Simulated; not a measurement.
```xyz
8
Lattice="5.9679 0.0000 0.0000 0.0000 0.0000 -5.9679 0.0000 5.9679 0.0000" Properties=species:S:1:pos:R:3 pbc="T T T"
Cu    4.4759    1.4920   -4.4759
Cu    1.4920    4.4759   -4.4759
Cu    1.4920    1.4920   -1.4920
Cu    4.4759    4.4759   -1.4920
I     2.9840    0.0000   -2.9840
I     0.0000    2.9840   -2.9840
I     0.0000    0.0000    0.0000
I     2.9840    2.9840    0.0000
```

Space group F-43m; computed pressure about 2 GPa in this cell; computed without spin polarisation.

All numbers below come from an electronic-structure code, DFT PBE, scalar-relativistic, plane waves, PAW.

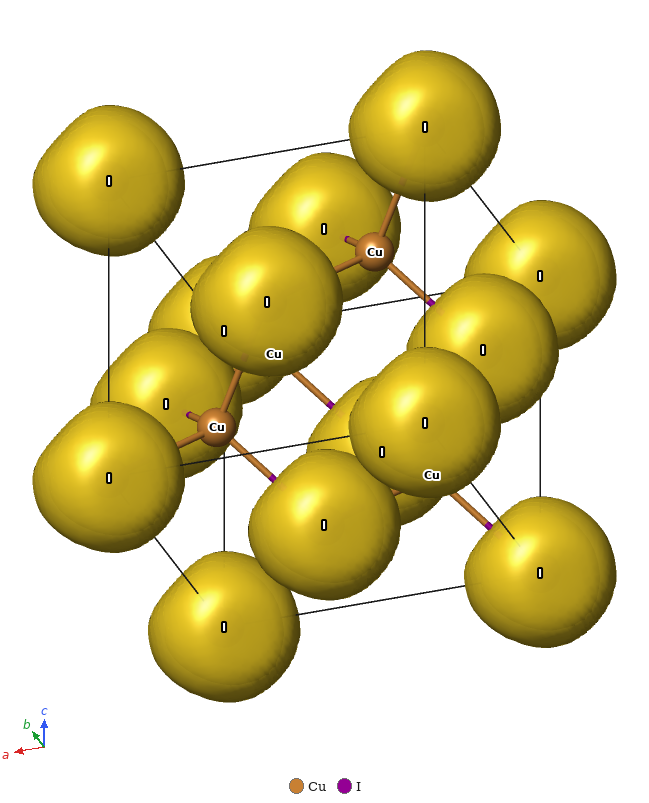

CuI. Isosurface of the electron localisation function at 0.65 (yellow), seen at an oblique angle. Only the valence region is drawn (cores and ρ < 0.01 e/Å³ removed). Sticks mark near contacts.

Identify the bonds, lone pairs and shells in this picture.

The surface consists of four regions wrapped around I (the valence shell of each), counted in one cell of 8 atoms. Regions shared between cells count once.

Values along some short contacts:
Cu–I (2.58 Å): the ELF is about 0.55 at the midpoint.

Metal or insulator at this level of theory?

It is gapped, with a Kohn–Sham gap of 1.3 eV on the k-point mesh, an upper bound to the gap of this method.

Cost: the PBE single point behind this (2 atoms in its input) needed 6.2 s of wall time on one thread of Arm Neoverse V1, with a peak memory of 0.36 GiB. The command was `dft run input.yaml --threads 1 --pin off --max-ram 2048MiB --backend cpu --events-out ev --progress --plain --runs-dir out`. The host was shared, and the program was a development build.
